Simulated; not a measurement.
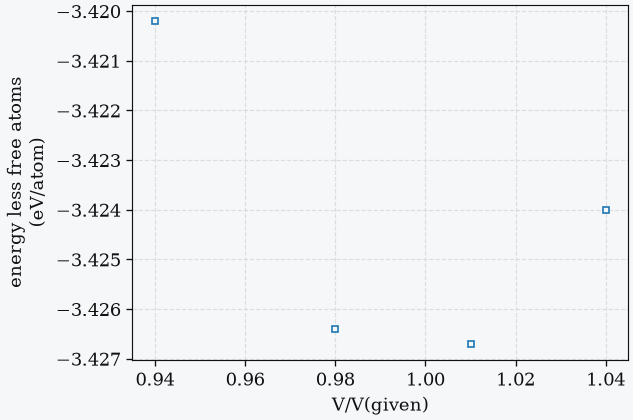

**Figure.** Energy less free atoms against V/V(given) for RbCl, space group Fm-3m (No. 225).

V(given) is 35.09 Å³/atom.

The energy less free atoms is −3.4202 eV/atom at V/V(given) 0.94 and −3.4240 eV/atom at 1.04; the lowest computed point is at V/V(given) 1.01 (−3.4267 eV/atom), and no other minimum shows.

Method: periodic Kohn-Sham DFT of a crystal at fixed atoms, scaled to the stated factor times the given cell, energy less spherical unpolarised free atoms. Level: PBEsol.

| setting | value |
| --- | --- |
| method | all-electron LAPW |
| relativity | scalar |
| k mesh | 7×7×7 |
| occupations | Fermi–Dirac |
| smearing width | 0.02 eV |
| basis error target | 1 (meV/atom) |
| nucleus | Gaussian |

Cell as given: a = 4.630 Å, b = 4.630 Å, c = 4.630 Å, α = 60.00°, β = 60.00°, γ = 60.00°; 2 atoms.

Run times: 4 timed runs behind this (inputs of 2 atoms) needed 5.6 to 5.9 s of wall time each, on one thread of Arm Neoverse V2. The hosts were shared with other jobs. The program was a development build.
